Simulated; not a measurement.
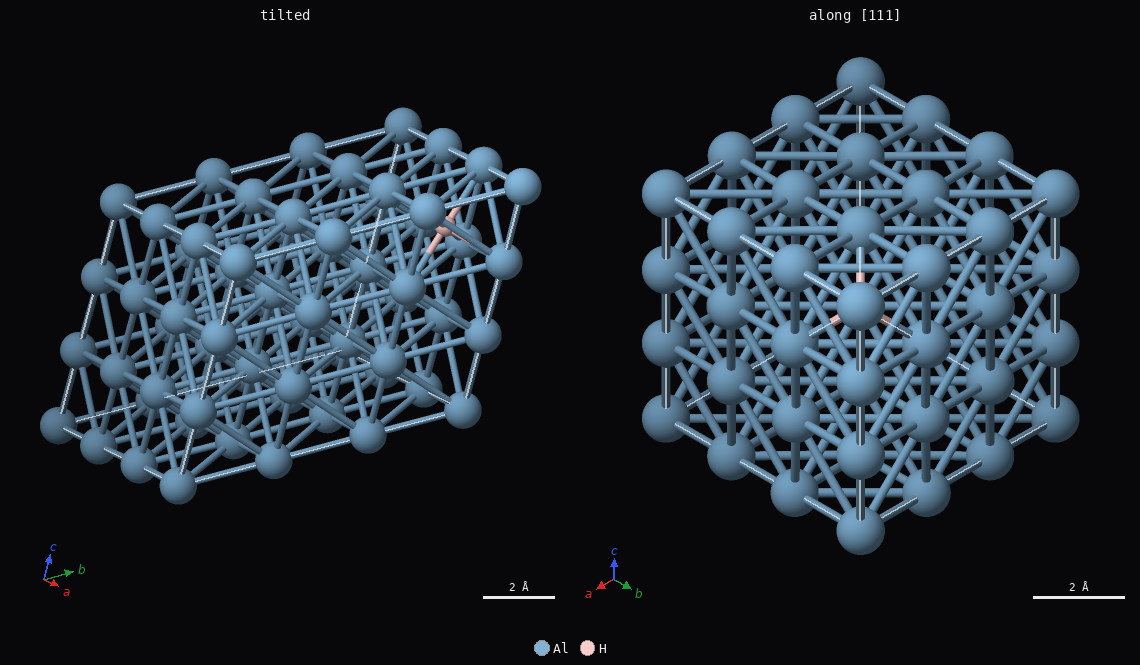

The image is a ball-and-stick drawing of a crystal, viewed slightly off an axis and along [111]. The edges of the simulation cell are marked. Cell: a = 8.574 Å, b = 8.574 Å, c = 8.574 Å, α = 60.00°, β = 60.00°, γ = 60.00°.

- The structure is one of Al₂₇H.
- It is face-centred cubic, space group Fm-3m (No. 225).
- With Z = 1, the cell contains 27 Al, 1 H.
- Coordination numbers (contacts within bonding distance): Al 12 to 13 (mean 12.2) and H 6.

The structure was taken from a structure listed in the Materials Project, repeated into a supercell with a point defect put in. Later steps of the study changed the cell or its atoms. An electronic-structure calculation with the program was run on it.

Run time: a run of the PBE path search behind this (28 atoms in its input) took 9.1 min (wall time) on 4 threads of Arm Neoverse N1. The host was shared with other jobs. The program was a development build.
